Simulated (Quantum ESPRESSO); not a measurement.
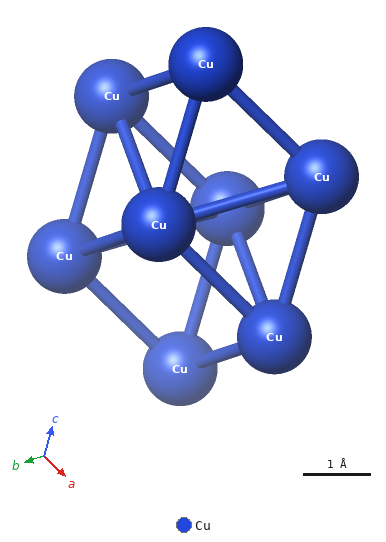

The structure as given in the input (ball-and-stick view of the reduced cell, seen at an oblique angle). An atom can appear more than once, as a periodic image. Near neighbours in the periodic cell (some may lie outside the picture): Cu has 12 Cu at 2.56 to 2.57 Å.

# Single-point calculation, with input and output: Cu

- system: Cu (I4/mmm, 1 atom in the cell)
- method: Kohn-Sham DFT of a periodic cell, PBEsol, GBRV 1.5 PBEsol, no spin polarisation (Quantum ESPRESSO 7.5)

The structure derives from an entry of the Crystallography Open Database.

### What the program printed
```
This program is part of the open-source Quantum ESPRESSO suite
     for quantum simulation of materials; please cite
         "P. Giannozzi et al., J. Phys.:Condens. Matter 21 395502 (2009);
         "P. Giannozzi et al., J. Phys.:Condens. Matter 29 465901 (2017);
         "P. Giannozzi et al., J. Chem. Phys. 152 154105 (2020);
          URL
     in publications or presentations arising from this work. More details at

     Message from routine setup:
     using ibrav=0 with symmetry is DISCOURAGED, use correct ibrav instead

     K-points division:     npool     =       2
     Subspace diagonalization in iterative solution of the eigenvalue problem:
     a serial algorithm will be used

     G-vector sticks info
     --------------------
     sticks:   dense  smooth     PW     G-vecs:    dense   smooth      PW
     Sum         729     363    121                12907     4605     893

     Using Slab Decomposition

     bravais-lattice index     =            0
     lattice parameter (alat)  =       4.8547  a.u.
     unit-cell volume          =      80.4976 (a.u.)^3
     number of atoms/cell      =            1
     number of atomic types    =            1
     number of electrons       =        19.00
     number of Kohn-Sham states=           16
     kinetic-energy cutoff     =      56.0000  Ry
     charge density cutoff     =     448.0000  Ry
     scf convergence threshold =      2.0E-10
     mixing beta               =       0.5000
     number of iterations used =            8  plain     mixing
     Exchange-correlation= SLA  PW   PSX  PSC
                           (   1   4  10   8   0   0   0)

     celldm(1)=   4.854714  celldm(2)=   0.000000  celldm(3)=   0.000000
     celldm(4)=   0.000000  celldm(5)=   0.000000  celldm(6)=   0.000000

     crystal axes: (cart. coord. in units of alat)
               a(1) = (   0.000000   0.703580   0.710616 )
               a(2) = (   0.703580   0.000000   0.710616 )
               a(3) = (   0.703580   0.703580   0.000000 )

     reciprocal axes: (cart. coord. in units 2 pi/alat)
               b(1) = ( -0.710651  0.710651  0.703615 )
               b(2) = (  0.710651 -0.710651  0.703615 )
               b(3) = (  0.710651  0.710651 -0.703615 )

     PseudoPot. # 1 for Cu read from file:
     cu_pbesol_v1.2.uspp.F.UPF
     Pseudo is Ultrasoft + core correction, Zval = 19.0
     Generated by new atomic code, or converted to UPF format
     Using radial grid of  867 points,  6 beta functions with:
                l(1) =   0
                l(2) =   0
                l(3) =   1
                l(4) =   1
                l(5) =   2
                l(6) =   2
     Q(r) pseudized with  8 coefficients,  rinner =    1.150   1.150   1.150
                                                       1.150   1.150

     atomic species   valence    mass     pseudopotential
     Cu               19.00    63.54600     Cu( 1.00)

     16 Sym. Ops., with inversion, found

   Cartesian axes

     site n.     atom                  positions (alat units)
         1        Cu     tau(   1) = (   0.0000000   0.0000000   0.0000000  )

     number of k points=   196  Fermi-Dirac smearing, width (Ry)=  0.0037

     Number of k-points >= 100: set verbosity='high' to print them.

     Dense  grid:    12907 G-vectors     FFT dimensions: (  36,  36,  36)

     Smooth grid:     4605 G-vectors     FFT dimensions: (  24,  24,  24)

     Check: negative core charge=   -0.000002

     Initial potential from superposition of free atoms

     starting charge      18.0000, renormalised to      19.0000
     Starting wfcs are   13 randomized atomic wfcs +    3 random wfcs

     Self-consistent Calculation

     iteration #  1     ecut=    56.00 Ry     beta= 0.50
     Davidson diagonalization with overlap
     ethr =  1.00E-02,  avg # of iterations =  6.0

     total energy              =    -400.75547420 Ry
     estimated scf accuracy    <       5.47761655 Ry

     iteration #  2     ecut=    56.00 Ry     beta= 0.50
     Davidson diagonalization with overlap
     ethr =  1.00E-02,  avg # of iterations =  3.0

     total energy              =    -402.94565609 Ry
     estimated scf accuracy    <       5.92816473 Ry

     iteration #  3     ecut=    56.00 Ry     beta= 0.50
     Davidson diagonalization with overlap
     ethr =  1.00E-02,  avg # of iterations =  2.0

     total energy              =    -403.52510328 Ry
     estimated scf accuracy    <       0.31654042 Ry

     iteration #  4     ecut=    56.00 Ry     beta= 0.50
     Davidson diagonalization with overlap
     ethr =  1.67E-03,  avg # of iterations =  1.1

     total energy              =    -403.54042739 Ry
     estimated scf accuracy    <       0.11511939 Ry

     iteration #  5     ecut=    56.00 Ry     beta= 0.50
     Davidson diagonalization with overlap
     ethr =  6.06E-04,  avg # of iterations =  1.1

     total energy              =    -403.48307246 Ry
     estimated scf accuracy    <       0.16056891 Ry

     iteration #  6     ecut=    56.00 Ry     beta= 0.50
     Davidson diagonalization with overlap
     ethr =  6.06E-04,  avg # of iterations =  2.0

     total energy              =    -403.51261685 Ry
     estimated scf accuracy    <       0.00237581 Ry

     iteration #  7     ecut=    56.00 Ry     beta= 0.50
     Davidson diagonalization with overlap
     ethr =  1.25E-05,  avg # of iterations =  2.8

     total energy              =    -403.51211764 Ry
     estimated scf accuracy    <       0.00284293 Ry

     iteration #  8     ecut=    56.00 Ry     beta= 0.50
     Davidson diagonalization with overlap
     ethr =  1.25E-05,  avg # of iterations =  1.0

     total energy              =    -403.51225173 Ry
     estimated scf accuracy    <       0.00020101 Ry

     iteration #  9     ecut=    56.00 Ry     beta= 0.50
     Davidson diagonalization with overlap
     ethr =  1.06E-06,  avg # of iterations =  2.4

     total energy              =    -403.51222003 Ry
     estimated scf accuracy    <       0.00087240 Ry

     iteration # 10     ecut=    56.00 Ry     beta= 0.50
     Davidson diagonalization with overlap
     ethr =  1.06E-06,  avg # of iterations =  1.4

     total energy              =    -403.51231153 Ry
     estimated scf accuracy    <       0.00001712 Ry

     iteration # 11     ecut=    56.00 Ry     beta= 0.50
     Davidson diagonalization with overlap
     ethr =  9.01E-08,  avg # of iterations =  1.6

     total energy              =    -403.51231255 Ry
     estimated scf accuracy    <       0.00000885 Ry

     iteration # 12     ecut=    56.00 Ry     beta= 0.50
     Davidson diagonalization with overlap
     ethr =  4.66E-08,  avg # of iterations =  1.0

     total energy              =    -403.51231180 Ry
     estimated scf accuracy    <       0.00000812 Ry

     iteration # 13     ecut=    56.00 Ry     beta= 0.50
     Davidson diagonalization with overlap
     ethr =  4.27E-08,  avg # of iterations =  1.0

     total energy              =    -403.51231083 Ry
     estimated scf accuracy    <       0.00000405 Ry

     iteration # 14     ecut=    56.00 Ry     beta= 0.50
     Davidson diagonalization with overlap
     ethr =  2.13E-08,  avg # of iterations =  1.0

     total energy              =    -403.51231129 Ry
     estimated scf accuracy    <       0.00000004 Ry

     iteration # 15     ecut=    56.00 Ry     beta= 0.50
     Davidson diagonalization with overlap
     ethr =  2.29E-10,  avg # of iterations =  2.1

     total energy              =    -403.51231131 Ry
     estimated scf accuracy    <          6.1E-09 Ry

     iteration # 16     ecut=    56.00 Ry     beta= 0.50
     Davidson diagonalization with overlap
     ethr =  3.23E-11,  avg # of iterations =  1.4

     End of self-consistent calculation

     Number of k-points >= 100: set verbosity='high' to print the bands.

     the Fermi energy is    15.8445 ev

!    total energy              =    -403.51231131 Ry
     estimated scf accuracy    <          1.3E-10 Ry
     smearing contrib. (-TS)   =      -0.00019582 Ry
     internal energy E=F+TS    =    -403.51211549 Ry

     The total energy is F=E-TS. E is the sum of the following terms:
     one-electron contribution =    -269.54143751 Ry
     hartree contribution      =     145.89715234 Ry
     xc contribution           =     -38.38561647 Ry
     ewald contribution        =    -241.48221385 Ry

     convergence has been achieved in  16 iterations

     Forces acting on atoms (cartesian axes, Ry/au):

     atom    1 type  1   force =     0.00000000    0.00000000    0.00000000

     Total force =     0.000000     Total SCF correction =     0.000000

     Computing stress (Cartesian axis) and pressure

          total   stress  (Ry/bohr**3)                   (kbar)     P=      -79.13
  -0.00052657   0.00000000  -0.00000000          -77.46        0.00       -0.00
   0.00000000  -0.00052657   0.00000000            0.00      -77.46        0.00
   0.00000000   0.00000000  -0.00056054            0.00        0.00      -82.46

=------------------------------------------------------------------------------=
   JOB DONE.
=------------------------------------------------------------------------------=
```

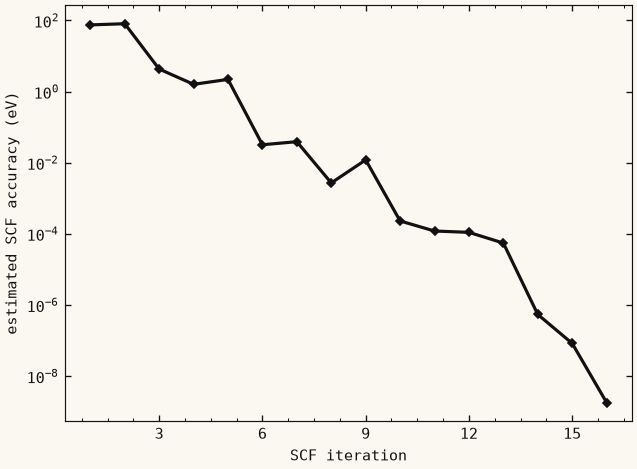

Convergence of the self-consistent field: estimated SCF accuracy against the iteration. The field takes 16 iterations in all.

The run was set up as follows.

### Input file
```
&CONTROL
  calculation = 'scf'
  prefix = 'pwscf'
  outdir = './tmp'
  pseudo_dir = './pseudo'
  tprnfor = .true.
  tstress = .true.
  disk_io = 'nowf'
/
&SYSTEM
  ibrav = 0
  nat = 1
  ntyp = 1
  ecutwfc = 56
  ecutrho = 448
  nbnd = 16
  occupations = 'smearing'
  smearing = 'fd'
  degauss = 0.00367493
/
&ELECTRONS
  conv_thr = 2d-10
  electron_maxstep = 120
  mixing_beta = 0.5
/
ATOMIC_SPECIES
Cu    63.5460 cu_pbesol_v1.2.uspp.F.UPF
CELL_PARAMETERS angstrom
   0.0000000000    1.8075000000    1.8255750000
   1.8075000000    0.0000000000    1.8255750000
   1.8075000000    1.8075000000    0.0000000000
ATOMIC_POSITIONS crystal
Cu     0.0000000000    0.0000000000    0.0000000000
K_POINTS automatic
13 13 13 0 0 0
```

Launched with:
```bash
OMP_NUM_THREADS=1 mpirun -n 2 pw.x -nk 2 -in pw.in > pw.out
```

### Summary

- outcome: converged
- space group (tolerance 0.01 Å): I4/mmm (139)
- electrons treated: 19
- free energy: −5490.0647 eV
- Fermi energy: 15.845 eV
- gap on the k-point mesh: none (metallic)
- pressure: −7.91 GPa
- largest force (length of the vector): under 0.001 eV/Å
- hardware: 2 threads of Arm Neoverse V1, 24 GiB of memory available, shared host
- wall time: 22 s (CPU time 44 s)
- peak memory: 0.16 GiB

### Notes

The cell is under a tension of 7.9 GPa at this level, so it is not at its volume of zero pressure.
